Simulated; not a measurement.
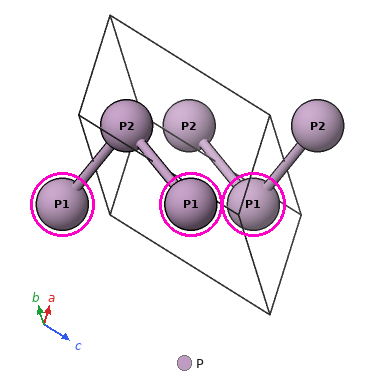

The system is P (Imma, No. 74; 2 atoms in the cell); the picture shows the reference structure. 
- Atom P1 is moved over a plane while all other atoms and the cell stay fixed (its periodic images move with it) (x along [1 0 0], y along [0 1 0], z along [0 0 1] of the conventional cell).
- The first coordinate is: shift of P1 along the Cartesian direction [1 1 0]; the second: shift of P1 along z.
- The scan uses a 5 × 5 grid; 15 points were computed and 10 follow by symmetry.
- Points are written as (first, second).
- Energies are in eV per cell, from the lowest grid point.
- The reference cell is the one listed in the database, not relaxed at this level. The cutoff is low, so the map carries basis-set noise. The k-mesh is coarse, so small energy differences aren't converged.
- These are results of an electronic-structure code, DFT r2SCAN, scalar-relativistic, plane waves, PAW, not measurements. Settings: cutoff 350 eV, k-mesh 10×10×10 (coarse), gaussian smearing 0.15 eV, no spin polarisation.

Its coordinates:

```xyz
2
Lattice="-1.6915 2.5152 1.8589 1.6915 -2.5152 1.8589 1.6915 2.5152 -1.8589" Properties=species:S:1:pos:R:3 pbc="T T T"
P     0.0000    3.7727    0.1982
P     1.6915   -1.2576    1.6607
```

Range: shift of P1 along the Cartesian direction [1 1 0] from −0.30 to 0.30 Å; shift of P1 along z from −0.30 to 0.30 Å.

What will the energy surface look like?

The lowest grid point is at (0.00 Å, 0.00 Å). The highest grid point, (−0.30 Å, 0.30 Å), lies 1.05 eV above the lowest.

```tsv
second ↓, first →	−0.30	−0.15	0.00	0.15	0.30
0.30	1.05	0.71	0.59	0.71	1.05
0.15	0.50	0.24	0.15	0.24	0.50
0.00	0.21	0.05	0.00	0.05	0.21
−0.15	0.12	0.07	0.07	0.07	0.12
−0.30	0.13	0.17	0.21	0.17	0.13
```

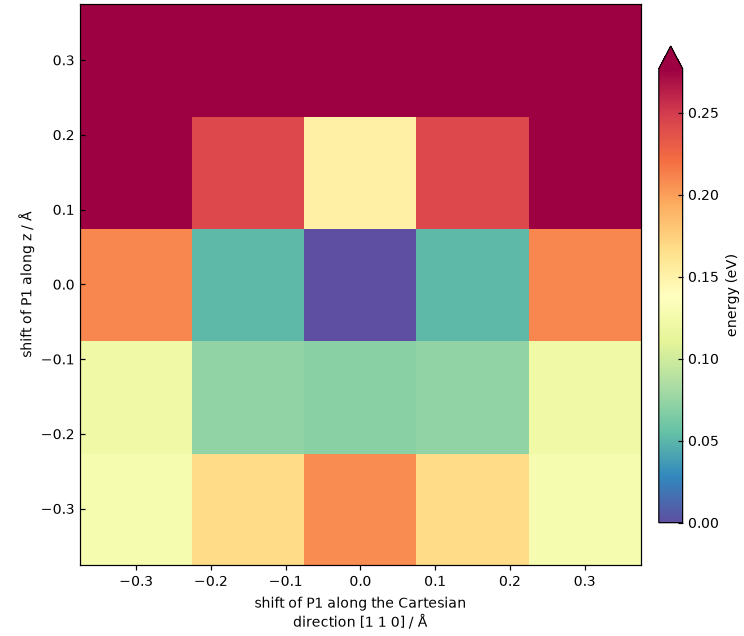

The picture shows one coloured cell a grid point, one colour for all values above the top of the scale.
